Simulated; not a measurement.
A structure file:

```
CELL_PARAMETERS angstrom
4.53249 0.00000 0.00000
0.00000 4.53249 0.00000
0.00000 0.00000 4.53249
ATOMIC_POSITIONS crystal
Li 0.25000 0.75000 0.75000
Li 0.25000 0.25000 0.75000
O 0.00000 0.00000 0.00000
Li 0.25000 0.25000 0.25000
Li 0.25000 0.75000 0.25000
O 0.00000 0.50000 0.50000
Li 0.75000 0.75000 0.25000
Li 0.75000 0.25000 0.25000
O 0.50000 0.00000 0.50000
Li 0.75000 0.25000 0.75000
Li 0.75000 0.75000 0.75000
O 0.50000 0.50000 0.00000
```

Question: What does this file describe?

Answer: The formula is Li$_{2}$O. It is face-centred cubic, space group Fm-3m (No. 225). The prototype is antifluorite. Counting shared atoms by their share gives 8 Li, 4 O, or 12 atoms. The neighbours of Li are four O in a tetrahedral arrangement at 1.96 Å. Each O atom is coordinated by eight Li in a cubic arrangement at 1.96 Å. The bonds build a three-dimensional framework.

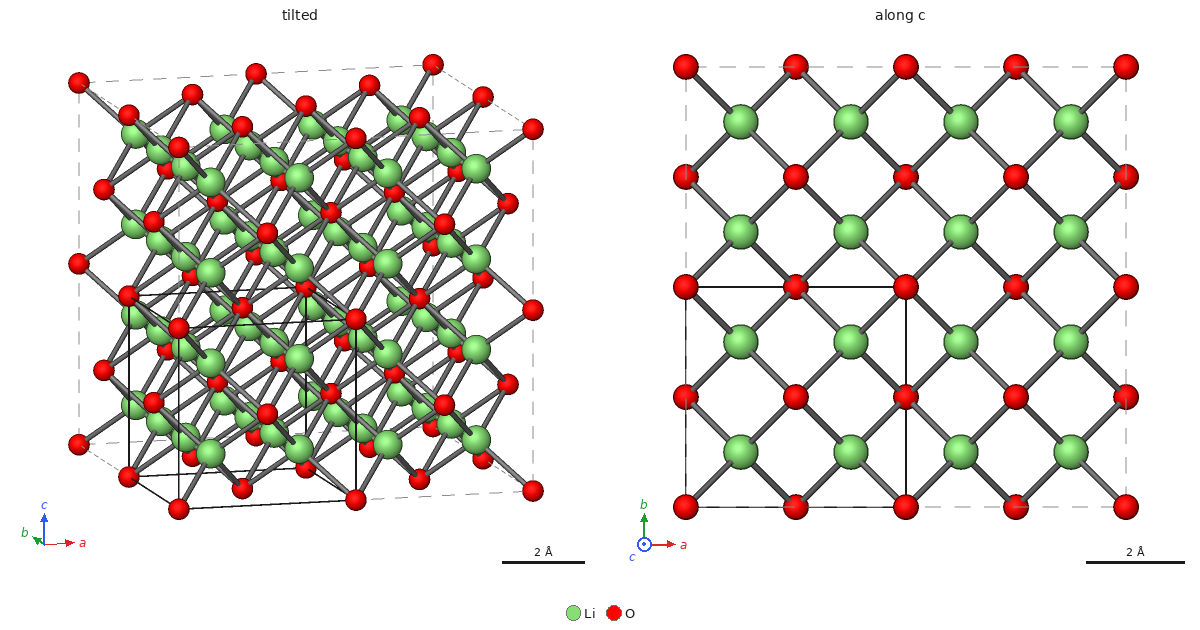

The crystal in a ball-and-stick representation, seen slightly off an axis and along the c axis. Solid lines give the conventional unit cell, repeated here 2×2×2 times.

Starting structure: a structure as deposited in the Crystallography Open Database. The cell was then strained or its atoms displaced on purpose. The program was used for an electronic-structure calculation on it.

At this level of theory the cell isn't at rest (compressed, at 5 GPa), so its distances can differ from those at equilibrium, the more so the softer the solid.

The PBE single point behind this (3 atoms in its input) took 1 s of wall time on one thread (processor not recorded). The program was a development build.
